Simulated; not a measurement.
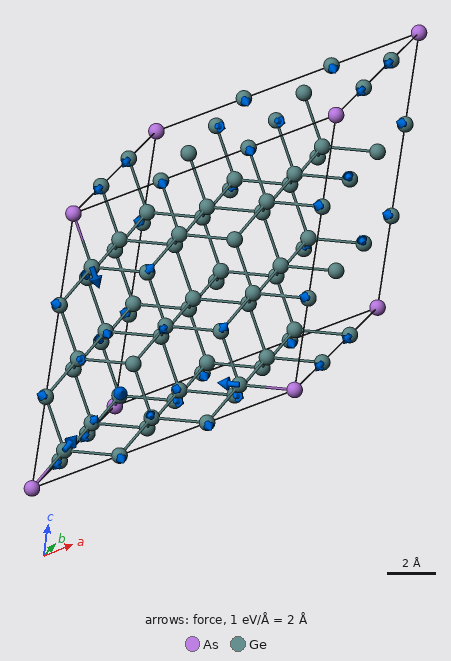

Starting geometry of a defect cell of composition Ge53As (cell charge +1) with the computed forces as blue arrows. A ball-and-stick model of the cell of the calculation, seen slightly off an axis.

All numbers below come from DFT, PBE, plane-wave PAW, default files, scalar-relativistic, frozen cores. Settings: plane-wave cutoff 420 eV; k-point mesh 3 × 3 × 3; occupations fermi dirac; smearing width 0.01 eV; no spin polarisation; potentials kind: paw, frozen_core: stored; atoms relaxed in a fixed cell; force threshold 0.02 eV/Å; at most 50 steps.

> What follows when this structure is relaxed?

It isn't relaxed: the largest force vector, on Ge atoms, is 0.50 eV/Å. The atoms end up moving mostly along the starting forces (cosine between the two patterns 0.91). Over 2 accepted moves (3 points after the start) the energy falls by 95.3 meV per cell of the calculation. The largest force component goes from 0.29 to 0.014 eV/Å. 1 step only repeated the SCF at the same geometry. The largest moves, 0.047 Å, are those of Ge atoms. As stays in place. The cell stays as it was. Among the contacts that change: As–Ge 2.450 → 2.497 Å, Ge–Ge 2.450 → 2.457 Å. Bond angles that change, for instance: Ge–Ge–Ge 109.5° → 107.4°.

Limits of the set-up: the cell is charged, on a uniform background, and energies carry no finite-size correction.

The run behind this (54 atoms in its input) took 2.1 min (wall time) on 4 threads of AMD EPYC 9R45 (Zen 5), with a peak memory of 5.5 GiB. Command: `dft run input.yaml --threads 4 --pin off --max-ram 8192MiB --backend cpu --events-out ev --progress --plain --runs-dir out`. The host was shared, and the program was a development build.
